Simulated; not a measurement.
System: AlGaN₂, space group P-4m2 (No. 115).

Starting cell:
```yaml
crystal:
  lattice:
    - [3.11529, 0.00000, 0.00000]
    - [0.00000, 3.11529, 0.00000]
    - [0.00000, 0.00000, 4.38433]
  atoms:
    - { symbol: Al, position: [0.50000, 0.50000, 0.50000] }
    - { symbol: Ga, position: [0.00000, 0.00000, 0.00000] }
    - { symbol: N, position: [0.50000, 0.00000, 0.74005] }
    - { symbol: N, position: [0.00000, 0.50000, 0.25995] }
```

Computed with an electronic-structure code: one atom of a crystal moved over a plane, all else fixed, by plane-wave density functional theory with PAW datasets, free energies less that of the undisturbed cell. Level: LDA, no spin polarisation.

- wave cutoff: 420 eV
- k mesh: 8×8×6
- occupations: Gaussian
- smearing width: 0.05 eV
- k shift: (0, 0, 0) (mesh steps)
- start: relaxed
- moved atom: 3
- direction 1: (0, 1, 0) (Cartesian unit vector)
- direction 2: (0, 0, 1) (Cartesian unit vector)

What does the calculation give for the map of the energy change over displacement d2 and displacement d1? The grid: displacement d2 −0.2, −0.1, 0, 0.1, 0.2 Å; displacement d1 −0.2, −0.1, 0, 0.1, 0.2 Å.

At the origin the energy is lower than all eight neighbouring grid points, so a minimum lies at or close to the given structure. The energy change is least, 0.00 eV/cell, at displacement d2 of 0 Å and displacement d1 of 0 Å, and largest, 1.07 eV/cell, at displacement d2 of −0.2 Å and displacement d1 of −0.2 Å (and at equivalent points).

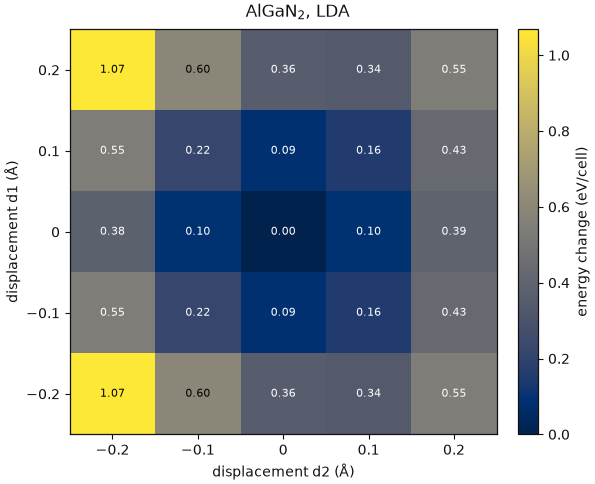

Timing: 15 of the runs behind this (LDA single point; inputs of 4 atoms) needed 2 to 4.2 s of wall time each (median 2.7 s), on 1 to 2 threads of Intel Xeon Platinum 8375C (Ice Lake) or Intel Xeon Platinum 8488C (Sapphire Rapids). Launch command of the longest: `dft run input.yaml --threads 1 --pin off --max-ram 2560MiB --backend cpu --events-out ev --progress --plain --runs-dir out`. The hosts were shared, so the times are rough. The program was a development build.
